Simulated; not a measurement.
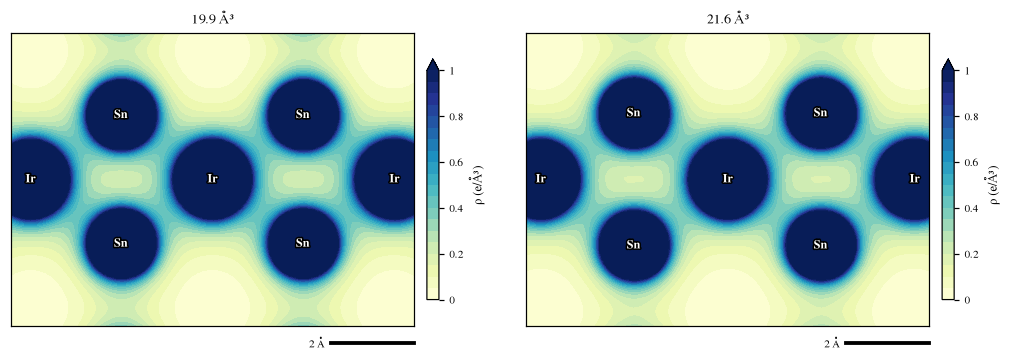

Sn₂Ir. The valence charge density (pseudo) of cells scaled evenly to different volumes (given per atom above each panel), on the (101̄) plane of each (indices in the axes of the cell below), at one length scale and on one colour scale.

Computed with Kohn-Sham DFT of a periodic cell, r2SCAN, built-in PAW.

The density is the valence pseudo-density of a PAW calculation; it isn't the true density close to the nuclei.

The largest cell:

```
CELL_PARAMETERS angstrom
0.00000 3.18999 3.18999
3.18999 0.00000 3.18999
3.18999 3.18999 0.00000
ATOMIC_POSITIONS crystal
Ir 0.00000 0.00000 0.00000
Sn 0.75000 0.75000 0.75000
Sn 0.25000 0.25000 0.25000
```

| volume (Å³/atom) | Sn–Ir contact in the plane (Å) | ρ at its midpoint (e/Å³) | pressure (GPa) | 
| --- | --- | --- | --- |
| 19.94 | 2.688 | 0.436 | 11.8 | 
| 20.79 | 2.726 | ? | ? | 
| 21.64 | 2.763 | 0.388 | −1.1 | 

Question: Estimate the missing row, and compare with the calculation.

Answer: Over the known rows ln ρ falls by 1.56 per Å of Sn–Ir distance (the line through the two), which gives 0.411 e/Å³ at 2.726 Å; the calculation gives 0.411 e/Å³. For the pressure, a straight line in volume between the neighbouring rows gives 5.4 GPa; the calculation gives 4.6, lower because pressure rises ever faster on compression.

Run times: 3 timed runs behind this (r2SCAN single point; inputs of 3 atoms) took 4.2 to 4.5 s of wall time each, on 2 threads of Arm Neoverse V1. Launch command: `dft run input.yaml --threads 2 --pin off --max-ram 5632MiB --backend cpu --events-out ev --progress --plain --runs-dir out`. The hosts were shared with other jobs. The program was a development build.
